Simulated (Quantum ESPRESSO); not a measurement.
**In: workfunction calculation (part 2 of 2)**

The same run, continued: In (slab, 7 atoms in the cell); Kohn-Sham DFT of a periodic cell, PBE, PseudoDojo 0.4.1 SR PBE standard, no spin polarisation (Quantum ESPRESSO 7.5); cutoff 952.4 eV, 8×6×1 k-mesh, fermi-dirac of 0.05 eV. The structure derives from an entry of the Crystallography Open Database.

The program's output, continued:
```
   -11.9594 -11.9534 -11.9530 -11.9221 -11.9172 -11.8789 -11.8739 -11.8659
   -11.8602 -11.8499 -11.8411 -11.8300 -11.8290 -11.8009 -11.7897 -11.7626
   -11.7552 -11.7473 -11.7463 -11.7312 -11.7159 -11.7030 -11.6996 -11.6922
   -11.6870 -11.6686 -11.6516 -11.6489 -11.6428 -11.6407 -11.6215 -11.5867
   -11.5623 -11.5510 -11.5448  -5.3298  -4.5574  -3.2915  -1.7369  -0.9143
    -0.2505  -0.2297   1.9988   2.4231   2.4373   3.1526   3.6912   3.8904
     4.4911   4.6223   5.0769   5.7434   6.1543   6.3178   6.6453   7.0086
     7.1702   7.5192   7.5279

          k = 0.2500 0.2191 0.0000 ( 26595 PWs)   bands (ev):

   -11.9382 -11.9270 -11.9195 -11.9020 -11.8889 -11.8824 -11.8553 -11.8513
   -11.8457 -11.8430 -11.8381 -11.8259 -11.8195 -11.8057 -11.7789 -11.7728
   -11.7624 -11.7455 -11.7418 -11.7392 -11.7324 -11.7142 -11.7135 -11.7056
   -11.6874 -11.6798 -11.6759 -11.6691 -11.6520 -11.6396 -11.6225 -11.6225
   -11.5747 -11.5630 -11.5581  -4.7640  -4.0013  -2.7985  -2.4885  -1.8718
    -1.2226  -0.8284   1.4768   1.7197   3.1358   3.3029   3.7004   3.9427
     5.0560   5.3864   5.4819   5.7338   6.1803   6.5938   6.6728   7.0084
     7.1926   7.7135   7.8354

          k = 0.2500-0.3287 0.0000 ( 26578 PWs)   bands (ev):

   -11.9229 -11.9007 -11.8836 -11.8774 -11.8727 -11.8699 -11.8640 -11.8635
   -11.8581 -11.8394 -11.8391 -11.8387 -11.8224 -11.8221 -11.7654 -11.7601
   -11.7581 -11.7581 -11.7517 -11.7416 -11.7192 -11.7185 -11.7110 -11.7099
   -11.6909 -11.6853 -11.6847 -11.6761 -11.6643 -11.6497 -11.6406 -11.6033
   -11.5937 -11.5742 -11.5675  -3.8649  -3.7844  -3.2100  -2.9409  -2.1488
    -1.5971  -0.9940   1.1640   1.6105   3.1204   3.5641   4.0780   4.1508
     4.7588   4.8000   5.5216   5.6906   5.8493   6.1630   6.8385   7.2714
     7.7667   8.4103   8.6862

          k = 0.3750 0.0000 0.0000 ( 26676 PWs)   bands (ev):

   -12.0232 -12.0208 -11.9763 -11.9637 -11.9561 -11.9413 -11.9195 -11.9141
   -11.8898 -11.8834 -11.8615 -11.8505 -11.8318 -11.8038 -11.7810 -11.7488
   -11.7199 -11.7128 -11.7042 -11.6937 -11.6811 -11.6568 -11.6485 -11.6468
   -11.6209 -11.6117 -11.6095 -11.6056 -11.5918 -11.5804 -11.5802 -11.5446
   -11.5443 -11.5404 -11.5360  -4.2902  -3.5253  -2.2695  -0.7222  -0.5327
     0.2643   0.8621   1.7474   2.3968   2.4595   2.8822   3.1080   3.6371
     4.5769   4.7044   4.8245   5.3460   5.9432   6.0399   6.1013   6.2304
     6.3853   6.7669   7.2425

          k = 0.3750 0.1096 0.0000 ( 26631 PWs)   bands (ev):

   -12.0023 -11.9976 -11.9702 -11.9548 -11.9330 -11.9189 -11.9147 -11.9044
   -11.8999 -11.8659 -11.8517 -11.8507 -11.8282 -11.8253 -11.7720 -11.7720
   -11.7343 -11.7238 -11.7115 -11.6866 -11.6790 -11.6678 -11.6570 -11.6487
   -11.6414 -11.6239 -11.6197 -11.6097 -11.6055 -11.5791 -11.5697 -11.5618
   -11.5583 -11.5348 -11.5307  -4.1001  -3.3382  -2.0944  -0.6001  -0.5233
     0.2482   0.7586   0.8896   1.5234   1.9453   2.9823   3.3832   4.0645
     4.3752   4.7404   4.8098   4.9223   4.9620   5.9134   5.9392   6.6220
     6.7863   7.0355   7.4402

          k = 0.3750 0.2191 0.0000 ( 26603 PWs)   bands (ev):

   -11.9495 -11.9473 -11.9255 -11.9165 -11.9084 -11.8974 -11.8896 -11.8859
   -11.8761 -11.8595 -11.8546 -11.8460 -11.8296 -11.8163 -11.8010 -11.7814
   -11.7668 -11.7599 -11.7288 -11.7212 -11.7122 -11.7037 -11.6761 -11.6741
   -11.6395 -11.6327 -11.6293 -11.6251 -11.6064 -11.5859 -11.5781 -11.5736
   -11.5650 -11.5345 -11.5277  -3.5333  -2.7858  -1.6192  -1.3422  -0.7664
    -0.0904   0.2396   0.6434   1.4130   2.4631   2.7493   2.7590   2.8169
     3.4777   4.1013   4.2069   4.4843   5.0254   6.3620   6.4299   6.8549
     7.2469   7.6647   7.9880

          k = 0.3750-0.3287 0.0000 ( 26528 PWs)   bands (ev):

   -11.9121 -11.9003 -11.8987 -11.8976 -11.8913 -11.8824 -11.8793 -11.8694
   -11.8636 -11.8549 -11.8477 -11.8257 -11.8214 -11.8105 -11.8102 -11.8006
   -11.8006 -11.7930 -11.7734 -11.7662 -11.7271 -11.7245 -11.6883 -11.6765
   -11.6597 -11.6470 -11.6069 -11.6046 -11.6039 -11.5964 -11.5913 -11.5761
   -11.5724 -11.5346 -11.5269  -2.6449  -2.5654  -2.0131  -1.7471  -0.9941
    -0.4506   0.0955   1.4642   1.5262   2.1470   2.1827   2.5515   2.7552
     3.2146   3.5048   4.1791   4.4045   4.7214   5.9540   6.6753   6.9522
     7.1046   7.5967   8.5168

          k =-0.5000 0.0000 0.0000 ( 26660 PWs)   bands (ev):

   -12.0468 -12.0409 -12.0004 -11.9814 -11.9794 -11.9671 -11.9318 -11.9160
   -11.8951 -11.8845 -11.8793 -11.8792 -11.8409 -11.8352 -11.7879 -11.7541
   -11.7283 -11.6995 -11.6947 -11.6738 -11.6633 -11.6371 -11.6090 -11.6035
   -11.6027 -11.6019 -11.6005 -11.5750 -11.5719 -11.5632 -11.5494 -11.5483
   -11.5476 -11.4940 -11.4882  -2.6072  -2.5561  -1.9340  -1.7187  -0.8052
    -0.3096   0.7992   1.2527   2.3597   3.0821   3.8597   3.8863   3.8895
     4.0237   4.6363   4.6434   5.2959   5.3151   5.5964   5.8996   6.1946
     6.2400   6.2581   6.8278

          k =-0.5000 0.1096 0.0000 ( 26684 PWs)   bands (ev):

   -12.0199 -12.0148 -11.9894 -11.9750 -11.9549 -11.9458 -11.9247 -11.9235
   -11.8867 -11.8773 -11.8729 -11.8695 -11.8587 -11.8318 -11.7872 -11.7666
   -11.7557 -11.7120 -11.7008 -11.6783 -11.6695 -11.6394 -11.6391 -11.6330
   -11.6008 -11.6004 -11.5990 -11.5949 -11.5843 -11.5624 -11.5527 -11.5494
   -11.5348 -11.4936 -11.4850  -2.4214  -2.3700  -1.7548  -1.5384  -0.6416
    -0.1475   0.8752   1.4417   2.2089   2.2352   2.4449   2.8099   2.8435
     2.9383   4.6104   5.0785   5.3881   5.4920   6.0956   6.4710   6.4903
     6.4940   6.8940   7.0756

          k =-0.5000 0.2191 0.0000 ( 26602 PWs)   bands (ev):

   -11.9506 -11.9493 -11.9459 -11.9371 -11.9217 -11.9199 -11.9081 -11.8983
   -11.8833 -11.8827 -11.8607 -11.8591 -11.8580 -11.8212 -11.8031 -11.8031
   -11.7859 -11.7368 -11.7358 -11.7212 -11.7101 -11.6872 -11.6857 -11.6583
   -11.6299 -11.6238 -11.6117 -11.6113 -11.5613 -11.5503 -11.5486 -11.5441
   -11.5295 -11.4931 -11.4808  -1.8884  -1.8312  -1.2554  -1.0199  -0.2118
     0.3005   0.6453   0.6483   1.0261   1.3019   1.4022   2.0728   2.1984
     2.2393   3.7695   4.4500   5.0532   5.1747   5.4058   6.3956   6.6730
     7.0486   7.5301   8.0136

          k =-0.5000-0.3287 0.0000 ( 26500 PWs)   bands (ev):

   -11.9233 -11.9157 -11.9041 -11.9022 -11.9000 -11.8888 -11.8867 -11.8802
   -11.8776 -11.8655 -11.8563 -11.8419 -11.8390 -11.8306 -11.8238 -11.8232
   -11.8089 -11.8020 -11.7682 -11.7627 -11.7477 -11.7058 -11.6969 -11.6828
   -11.6526 -11.6474 -11.5951 -11.5899 -11.5574 -11.5568 -11.5539 -11.5350
   -11.5250 -11.4930 -11.4792  -1.3397  -1.2482  -0.7964  -0.4686  -0.3184
    -0.2698   0.1288   0.4471   0.5537   0.7983   1.1922   1.5980   1.8088
     2.6001   3.6506   3.7151   4.6753   5.5801   5.6233   5.8827   5.9842
     7.4751   7.7308   7.8710

     the Fermi energy is     2.7728 ev

!    total energy              =    -930.26854580 Ry
     estimated scf accuracy    <          1.4E-09 Ry
     smearing contrib. (-TS)   =      -0.00370749 Ry
     internal energy E=F+TS    =    -930.26483831 Ry

     The total energy is F=E-TS. E is the sum of the following terms:
     one-electron contribution =   -4394.79834314 Ry
     hartree contribution      =    2247.28594601 Ry
     xc contribution           =    -280.31278559 Ry
     ewald contribution        =    1497.56034440 Ry

     convergence has been achieved in  15 iterations

     Forces acting on atoms (cartesian axes, Ry/au):

     atom    1 type  1   force =     0.00000000    0.00000000   -0.00273922
     atom    2 type  1   force =     0.00000000    0.00000000   -0.00458415
     atom    3 type  1   force =     0.00000000    0.00000000    0.00001971
     atom    4 type  1   force =     0.00000000    0.00000000    0.00000000
     atom    5 type  1   force =     0.00000000    0.00000000   -0.00001971
     atom    6 type  1   force =     0.00000000    0.00000000    0.00458415
     atom    7 type  1   force =     0.00000000    0.00000000    0.00273922

     Total force =     0.007552     Total SCF correction =     0.000181

=------------------------------------------------------------------------------=
   JOB DONE.
=------------------------------------------------------------------------------=
```

File pp_density.out:
```
This program is part of the open-source Quantum ESPRESSO suite
     for quantum simulation of materials; please cite
         "P. Giannozzi et al., J. Phys.:Condens. Matter 21 395502 (2009);
         "P. Giannozzi et al., J. Phys.:Condens. Matter 29 465901 (2017);
         "P. Giannozzi et al., J. Chem. Phys. 152 154105 (2020);
          URL
     in publications or presentations arising from this work. More details at

     ./tmp/pwscf.save/

     IMPORTANT: XC functional enforced from input :
     Exchange-correlation= PBE
                           (   1   4   3   4   0   0   0)
     Any further DFT definition will be discarded
     Please, verify this is what you really want

     G-vector sticks info
     --------------------
     sticks:   dense  smooth     PW     G-vecs:    dense   smooth      PW
     Sum        1277    1277    367               212649   212649   32827

     Using Slab Decomposition

     Calling punch_plot, plot_num =   0
     Writing data to file  density.dat
     Reading data from file  density.dat

     Writing data to be plotted to file density.cube
     Plot Type: 3D                     Output format: Gaussian cube

=------------------------------------------------------------------------------=
   JOB DONE.
=------------------------------------------------------------------------------=
```

File pp_potential.out:
```
This program is part of the open-source Quantum ESPRESSO suite
     for quantum simulation of materials; please cite
         "P. Giannozzi et al., J. Phys.:Condens. Matter 21 395502 (2009);
         "P. Giannozzi et al., J. Phys.:Condens. Matter 29 465901 (2017);
         "P. Giannozzi et al., J. Chem. Phys. 152 154105 (2020);
          URL
     in publications or presentations arising from this work. More details at

     ./tmp/pwscf.save/

     IMPORTANT: XC functional enforced from input :
     Exchange-correlation= PBE
                           (   1   4   3   4   0   0   0)
     Any further DFT definition will be discarded
     Please, verify this is what you really want

     G-vector sticks info
     --------------------
     sticks:   dense  smooth     PW     G-vecs:    dense   smooth      PW
     Sum        1277    1277    367               212649   212649   32827

     Using Slab Decomposition

     Calling punch_plot, plot_num =  11
     Writing data to file  potential.dat
     Reading data from file  potential.dat

     Writing data to be plotted to file potential.cube
     Plot Type: 3D                     Output format: Gaussian cube

=------------------------------------------------------------------------------=
   JOB DONE.
=------------------------------------------------------------------------------=
```

File pp_elf.out:
```
This program is part of the open-source Quantum ESPRESSO suite
     for quantum simulation of materials; please cite
         "P. Giannozzi et al., J. Phys.:Condens. Matter 21 395502 (2009);
         "P. Giannozzi et al., J. Phys.:Condens. Matter 29 465901 (2017);
         "P. Giannozzi et al., J. Chem. Phys. 152 154105 (2020);
          URL
     in publications or presentations arising from this work. More details at

     ./tmp/pwscf.save/

     IMPORTANT: XC functional enforced from input :
     Exchange-correlation= PBE
                           (   1   4   3   4   0   0   0)
     Any further DFT definition will be discarded
     Please, verify this is what you really want

     G-vector sticks info
     --------------------
     sticks:   dense  smooth     PW     G-vecs:    dense   smooth      PW
     Sum        1277    1277    367               212649   212649   32827

     Using Slab Decomposition

     Calling punch_plot, plot_num =   8
     Message from routine do_elf_kin:
     elf/kin + US not fully implemented
     Writing data to file  elf.dat
     Reading data from file  elf.dat

     Writing data to be plotted to file elf.cube
     Plot Type: 3D                     Output format: Gaussian cube

=------------------------------------------------------------------------------=
   JOB DONE.
=------------------------------------------------------------------------------=
```

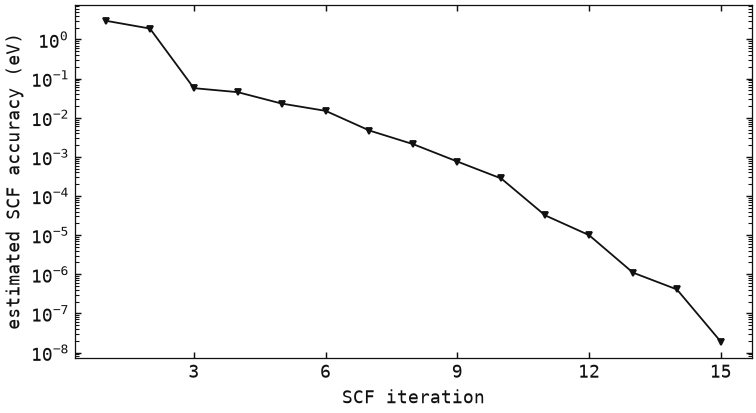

Figure 1. Convergence of the self-consistent field: estimated SCF accuracy against the iteration. The field takes 15 iterations in all.

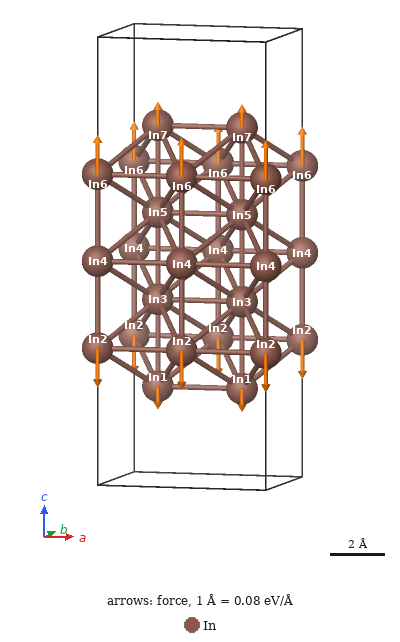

Figure 2. Forces on the atoms as orange arrows (ball-and-stick view of the 2 × 1 repeat of the cell, with the vacuum cut short, seen slightly off an axis; atoms are numbered from 1 in the order of the input). The largest act on In2, In6 (0.12 eV/Å); In1, In7 (0.07 eV/Å). The geometry is not a stationary point of this energy.

This output came from the following input.

Input:
```
&CONTROL
  calculation = 'scf'
  prefix = 'pwscf'
  outdir = './tmp'
  pseudo_dir = './pseudo'
  tprnfor = .true.
  disk_io = 'low'
/
&SYSTEM
  ibrav = 0
  nat = 7
  ntyp = 1
  ecutwfc = 70
  nbnd = 59
  occupations = 'smearing'
  smearing = 'fd'
  degauss = 0.00367493
/
&ELECTRONS
  conv_thr = 7d-09
  electron_maxstep = 150
  mixing_beta = 0.3
  mixing_mode = 'local-TF'
/
ATOMIC_SPECIES
In   114.8180 In.upf
CELL_PARAMETERS angstrom
   3.2523000000    0.0000000000    0.0000000000
   0.0000000000    4.9479000000    0.0000000000
   0.0000000000    0.0000000000   24.7569000000
ATOMIC_POSITIONS crystal
In     0.5000000000    0.5000000000    0.3029458454
In     0.0000000000    0.0000000000    0.3686305636
In     0.5000000000    0.5000000000    0.4343152818
In     0.0000000000    0.0000000000    0.5000000000
In     0.5000000000    0.5000000000    0.5656847182
In     0.0000000000    0.0000000000    0.6313694364
In     0.5000000000    0.5000000000    0.6970541546
K_POINTS automatic
8 6 1 0 0 0
```

File pp_density.in:
```
&INPUTPP
  prefix = 'pwscf'
  outdir = './tmp'
  filplot = 'density.dat'
  plot_num = 0
/
&PLOT
  nfile = 1
  filepp(1) = 'density.dat'
  iflag = 3
  output_format = 6
  fileout = 'density.cube'
/
```

File pp_potential.in:
```
&INPUTPP
  prefix = 'pwscf'
  outdir = './tmp'
  filplot = 'potential.dat'
  plot_num = 11
/
&PLOT
  nfile = 1
  filepp(1) = 'potential.dat'
  iflag = 3
  output_format = 6
  fileout = 'potential.cube'
/
```

File pp_elf.in:
```
&INPUTPP
  prefix = 'pwscf'
  outdir = './tmp'
  filplot = 'elf.dat'
  plot_num = 8
/
&PLOT
  nfile = 1
  filepp(1) = 'elf.dat'
  iflag = 3
  output_format = 6
  fileout = 'elf.cube'
/
```

Launched with:
```bash
OMP_NUM_THREADS=1 mpirun -n 2 pw.x -nk 2 -in pw.in > pw.out
OMP_NUM_THREADS=1 mpirun -n 1 pp.x -in pp_density.in > pp_density.out
OMP_NUM_THREADS=1 mpirun -n 1 pp.x -in pp_potential.in > pp_potential.out
OMP_NUM_THREADS=1 mpirun -n 1 pp.x -in pp_elf.in > pp_elf.out
```

Summary:

| quantity | value |
| --- | --- |
| outcome | converged |
| electrons treated | 91 |
| free energy | −12656.9484 eV |
| work function, top face | 3.88 eV |
| work function, bottom face | 3.88 eV |
| Fermi energy of the self-consistent step | 2.773 eV |
| gap on the k-point mesh | none (metallic) |
| work function (upper face) | 3.88 eV |
| largest force (length of the vector) | 0.118 eV/Å |
| hardware | 2 threads of Arm Neoverse V1, 24 GiB of memory available, shared host |
| wall time | 8.5 min (CPU time 17 min) |
| peak memory | 1.2 GiB |

Notes on the run: negative rho.
